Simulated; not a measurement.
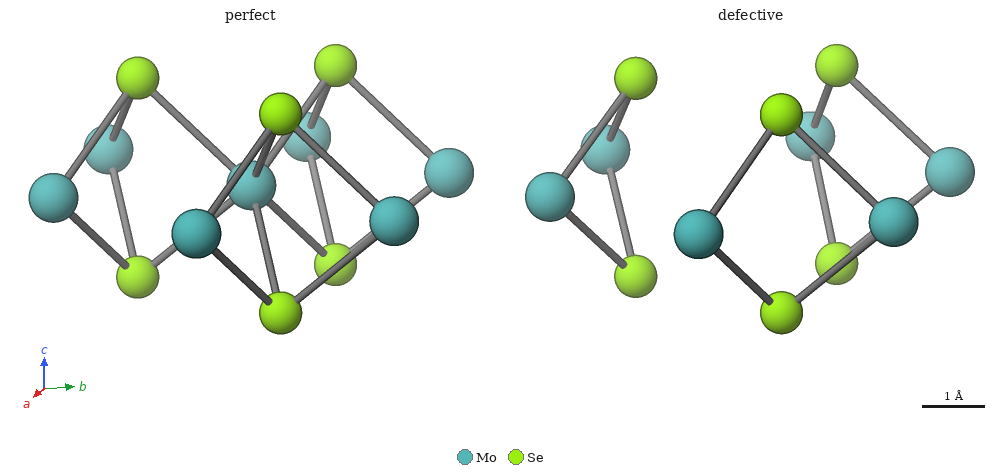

Left: perfect MoSe$_{2}$. Right: the same region with one point defect, after relaxing the atoms in a supercell of 39 sites. The picture is a ball-and-stick view of the atoms within 3.8 Å of one point, seen slightly off an axis.

The calculation used an electronic-structure code, DFT PBE, scalar-relativistic, plane waves, PAW. Settings: plane-wave cutoff 420 eV; k-point mesh 2 × 2 × 2; occupations gaussian; smearing width 0.01 eV; mesh shifted by (0.5, 0.5, 0.5); collinear spin. The cell is small and the k-mesh coarse, so the numbers are rough. A uniform background neutralises the charged cell. The axes drawn are those of the host's conventional cell.

**Which defect is it?**

A molybdenum atom is taken out (a vacancy).

The charge state of the cell is −3.

**What does the relaxation do around it?**

Around the empty Mo site the host had 6 Se at 2.54 Å; after relaxation the nearest atoms are 6 Se at 2.56 Å. Of the host's atoms, a molybdenum atom moves furthest from its site, by 0.08 Å. The cell's net moment is 3.00 μB.

Wall-clock times, where recorded: PBE single point (39 atoms), 51 s on 4 threads of Intel Xeon at 2.5 GHz (Skylake/Cascade Lake); PBE relaxation (38 atoms), 4.2 min on 4 threads of Intel Xeon 6975P-C (Granite Rapids). The times give a sense of scale, and aren't a controlled comparison. The machines were shared with other jobs. The program was a development build.
